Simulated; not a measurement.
Take the following structure.

```cif
data_structure
_symmetry_space_group_name_H-M 'P 1'
_symmetry_Int_Tables_number 1
_cell_length_a 4.2666
_cell_length_b 4.2666
_cell_length_c 23.0067
_cell_angle_alpha 90.000
_cell_angle_beta 90.000
_cell_angle_gamma 60.000
_cell_volume 362.70
loop_
_atom_site_label
_atom_site_type_symbol
_atom_site_fract_x
_atom_site_fract_y
_atom_site_fract_z
_atom_site_occupancy
Ge1 Ge 0.00000 0.00000 0.41403 1
Sb1 Sb 0.33333 0.33333 0.81753 1
Sb2 Sb 0.66667 0.66667 0.74973 1
Sb3 Sb 0.66667 0.66667 0.25684 1
Sb4 Sb 0.33333 0.33333 0.57121 1
Te1 Te 0.33333 0.33333 0.34249 1
Te2 Te 0.66667 0.66667 0.48557 1
Te3 Te 0.00000 0.00000 0.18247 1
Te4 Te 0.00000 0.00000 0.64559 1
```

Summarise the structure in words.

Answer. The solid is GeSb4Te4. Cell content: 1 Ge, 4 Sb, 4 Te, that is 1 formula unit. Within bonding distance, the neighbour counts come to Ge 6, Sb 3 to 6 (mean 5.2) and Te 3 to 6 (mean 5.2).

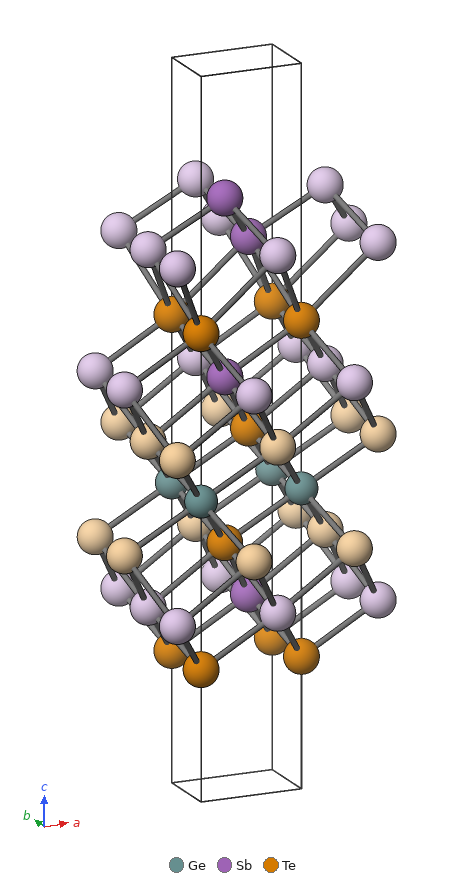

Ball-and-stick drawing of the structure, looking slightly off an axis. Thin lines show the simulation cell, with boundary atoms drawn in all their periodic places. Periodic images bonded to atoms of the box are shown as well, in fainter colours. Colours: germanium teal, antimony purple, tellurium orange.

The model was built from a structure listed in the Materials Project. The crystal was then opened or pressed together across a cut. A calculation with the program used it as input.

Run time: the PBEsol single point behind this (9 atoms in its input) took 69 s of wall time on 2 threads of Intel Xeon Platinum 8488C (Sapphire Rapids), with a peak memory of 1.2 GiB. Launch command: `dft run input.yaml --threads 2 --pin off --max-ram 5120MiB --backend cpu --events-out ev --progress --plain --runs-dir out`. The host was shared, so the time is rough. The program was a development build.
